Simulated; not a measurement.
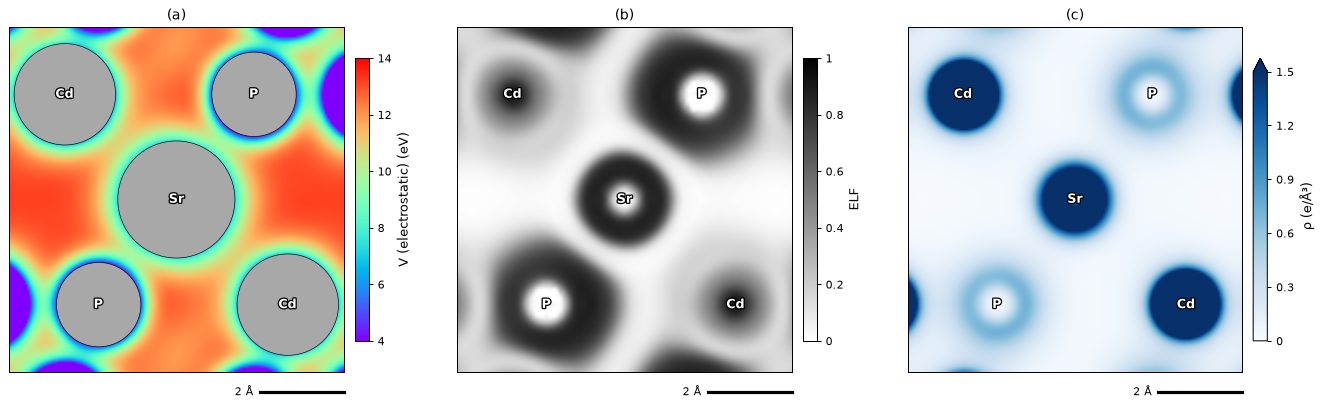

Figure. SrCd$_{2}$P$_{2}$. (a) electrostatic potential energy of an electron; (b) electron localisation function; (c) valence charge density (pseudo) on the (110) plane of the conventional cell. Grey discs cover the atomic cores in the potential map.

Space group P-3m1; a structure from a database of computed crystals, not necessarily the ambient phase; started from the database structure prototype, which need not be the ambient phase.

Level of theory: DFT, dielectric-dependent PBE0 (fraction 1/eps_inf of PBE), plane waves, PAW.

The density is the valence pseudo-density of a PAW calculation; it isn't the true density close to the nuclei.

Input file:

```
crystal:
  lattice:
    - [4.3562649116, 0.0, 0.0]
    - [-2.1781324558, 3.772636079, 0.0]
    - [0.0, 0.0, 7.2999998737]
  atoms:
    - { symbol: Sr, position: [0.0, 0.0, 0.0] }
    - { symbol: Cd, position: [0.3333333333, 0.6666666667, 0.6348376986] }
    - { symbol: Cd, position: [0.6666666667, 0.3333333333, 0.3651623014] }
    - { symbol: P, position: [0.6666666667, 0.3333333333, 0.7455942832] }
    - { symbol: P, position: [0.3333333333, 0.6666666667, 0.2544057168] }
  host: atoms
kpoints:
  mp_grid: { grid: [6, 6, 2] }
  band_path:
    path:
      - [0.0, 0.0, 0.0]
      - [0.5, 0.0, 0.0]
      - [0.3333333333, 0.3333333333, 0.0]
      - [0.0, 0.0, 0.5]
      - [0.5, 0.0, 0.5]
      - [0.3333333333, 0.3333333333, 0.5]
    npoints: 1
hamiltonian:
  xc:
    exchange: pbe
    correlation: pbe
    exx: { coeff: inverse_dielectric }
scf:
  occupations: { method: fixed }
  n_extra_bands: 5
output:
  forces: true
  stress: true
  eigenvalues: true
  write_density: true
  write_potential: true
  elf: true
  volumetric_format: npy
```

Command:

```sh
dft run input.yaml --threads 4 --pin off --max-ram 5529MiB --backend cpu --events-out ev --progress --plain --runs-dir out
```

Below, planes, directions and counts refer to the conventional cell (a = 4.36 Å, b = 4.36 Å, c = 7.30 Å, α = 90.00°, β = 90.00°, γ = 120.00°).

Read the bonding off the picture.

- The section cuts through Sr, Cd and P sites.
- Sr–P (3.13 Å): the density is about 0.15 e/Å³ at the midpoint; the ELF peaks at about 0.85 in the valence shell of P, 0.9 Å from its nucleus, and drops to about 0.10 between the two atoms; no shared electron pair shows on this line.
- Between the atoms the lowest density in this plane is 0.01 e/Å³.
- The features right at Sr and Cd lie inside the PAW spheres, where the map follows smoothed inner orbitals and isn't to be read closely.
- Outside the cores the potential energy rises away from the atoms and is highest about 2.6 Å from the nearest atoms; its zero is arbitrary.

Timing: the run behind this (5 atoms in its input) took 4 min of wall time on 4 threads of Arm Neoverse V2, with a peak memory of 3.7 GiB. The machine was shared, and the program was a development build.
